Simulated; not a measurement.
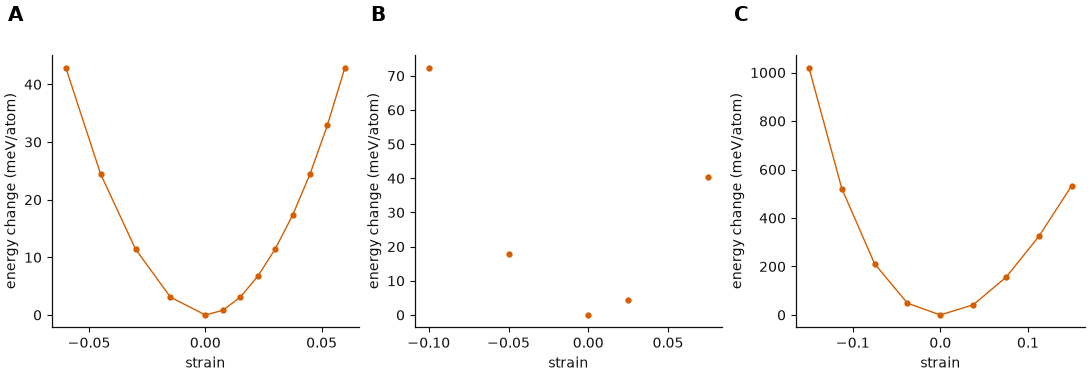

Each panel shows the energy change against strain for one of these solids: Sn, I4/mmm (No. 139), 29.5 Å³/atom, strain pattern [1, -1, 0, 0, 0, 0]; Ti₃O, P6_3/mcm (No. 193), 13.5 Å³/atom, strain pattern [1, 1, 0, 0, 0, 0]; TiSi, Cmmm (No. 65), 14.1 Å³/atom, strain pattern [0, 0, 0, 0, 0, 1].

Computed with an electronic-structure code: homogeneous strain of a crystal along one Voigt pattern with engineering shear, fractional coordinates fixed, by plane-wave density functional theory with PAW datasets, free energies less that of the undisturbed cell, pressure positive in compression; scalar-relativistic. Level: PBEsol, no spin polarisation.

Question: Which panel belongs to which solid?

Answer: A is Sn (energy change from 0.00 meV/atom to 42.92 meV/atom); B is TiSi (energy change from 0.00 meV/atom to 72.42 meV/atom); C is Ti₃O (energy change from 0 meV/atom to 1021 meV/atom).

For Sn, limits of the calculation: reference crystal is not relaxed.

For Ti₃O, limits of the calculation: no spin polarisation, a magnetic state may lie lower.

Cost: 23 of the runs behind this (PBEsol single point) took 7.3 to 42 s of wall time each (median 10 s), on 1 to 2 threads of various AMD EPYC, Arm Neoverse and Intel Xeon processors. The hosts were shared, and the program was a development build.
